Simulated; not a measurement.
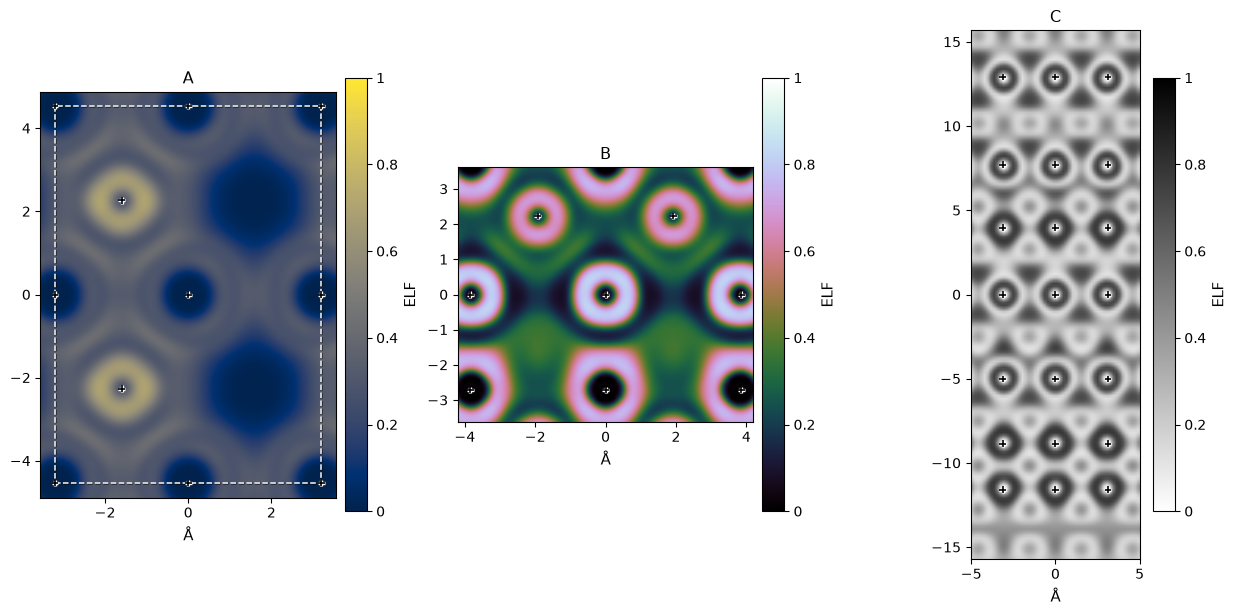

The ELF of 3 systems, each on a plane through atoms (crosses mark nuclei in the plane).

Level of theory: DFT PBEsol, scalar-relativistic, plane waves, PAW.

System 1: Sn₂Ir, the (101) plane of the conventional cell. Space group Fm-3m; changed on purpose from its base cell (volume × 1.03); computed pressure about −3 GPa in this cell; computed without spin polarisation.

System 2: ZrPRu, the (11̄0) plane of the conventional cell. Space group P-62m; a structure from a database of computed crystals, not necessarily the ambient phase; changed on purpose from its base cell (volume × 1.06, shape and atoms relaxed); computed pressure about −12 GPa in this cell; computed without spin polarisation.

```cif
data_structure
_symmetry_space_group_name_H-M 'P 1'
_symmetry_Int_Tables_number 1
_cell_length_a 6.5326
_cell_length_b 6.5326
_cell_length_c 3.8499
_cell_angle_alpha 90.000
_cell_angle_beta 90.000
_cell_angle_gamma 120.000
_cell_volume 142.28
loop_
_atom_site_label
_atom_site_type_symbol
_atom_site_fract_x
_atom_site_fract_y
_atom_site_fract_z
_atom_site_occupancy
Zr1 Zr 0.41505 0.41505 0.00000 1
Zr2 Zr 0.58495 0.00000 0.00000 1
Zr3 Zr 0.00000 0.58495 0.00000 1
P1 P 0.66667 0.33333 0.50000 1
P2 P 0.33333 0.66667 0.50000 1
P3 P 0.00000 0.00000 0.00000 1
Ru1 Ru 0.75663 0.75663 0.50000 1
Ru2 Ru 0.24337 0.00000 0.50000 1
Ru3 Ru 0.00000 0.24337 0.50000 1
```

System 3: Ta₄C₃, the (010) plane of the conventional cell. Space group R3m; a structure from a database of computed crystals, not necessarily the ambient phase; not relaxed (largest force 0.3 eV/Å); computed pressure about −5 GPa in this cell.

```
CELL_PARAMETERS angstrom
3.12118 0.00000 0.00000
-1.56059 2.70302 0.00000
0.00000 0.00000 30.68235
ATOMIC_POSITIONS crystal
Ta 0.33333 0.66667 0.04011
Ta 0.00000 0.00000 0.37344
Ta 0.66667 0.33333 0.70677
Ta 0.33333 0.66667 0.29114
Ta 0.00000 0.00000 0.62447
Ta 0.66667 0.33333 0.95780
Ta 0.00000 0.00000 0.20983
Ta 0.66667 0.33333 0.54316
Ta 0.33333 0.66667 0.87649
Ta 0.66667 0.33333 0.12777
Ta 0.33333 0.66667 0.46110
Ta 0.00000 0.00000 0.79443
C 0.33333 0.66667 0.16903
C 0.00000 0.00000 0.50237
C 0.66667 0.33333 0.83570
C 0.66667 0.33333 0.32904
C 0.33333 0.66667 0.66237
C 0.00000 0.00000 0.99570
C 0.00000 0.00000 0.08476
C 0.66667 0.33333 0.41809
C 0.33333 0.66667 0.75143
```

### Match each panel to its system.

Panel A is system 1, Sn₂Ir: the plane holds Sn and Ir. Sn–Ir (2.78 Å): the ELF is about 0.40 at the midpoint. Panel B is system 2, ZrPRu: the plane holds Zr, P and Ru. Zr–P (2.71 Å): the ELF peaks at about 0.75 in the valence shell of P, 0.8 Å from its nucleus, and is about 0.25 at the midpoint. Panel C is system 3, Ta₄C₃: the plane holds Ta and C.

Wall-clock times: PBEsol single point (2 runs, 3 to 7 atoms), 9.7 to 38 s each on 1 to 2 threads; PBEsol fixed-volume relaxation (9 atoms), 67 s on 2 threads. They ran on Arm Neoverse V1 or Arm Neoverse V2. Launch command of the longest: `dft run input.yaml --threads 2 --pin off --max-ram 5120MiB --backend cpu --events-out ev --progress --plain --runs-dir out`. Each time covers all that its run computed. The hosts were shared, so the times are rough. The program was a development build.
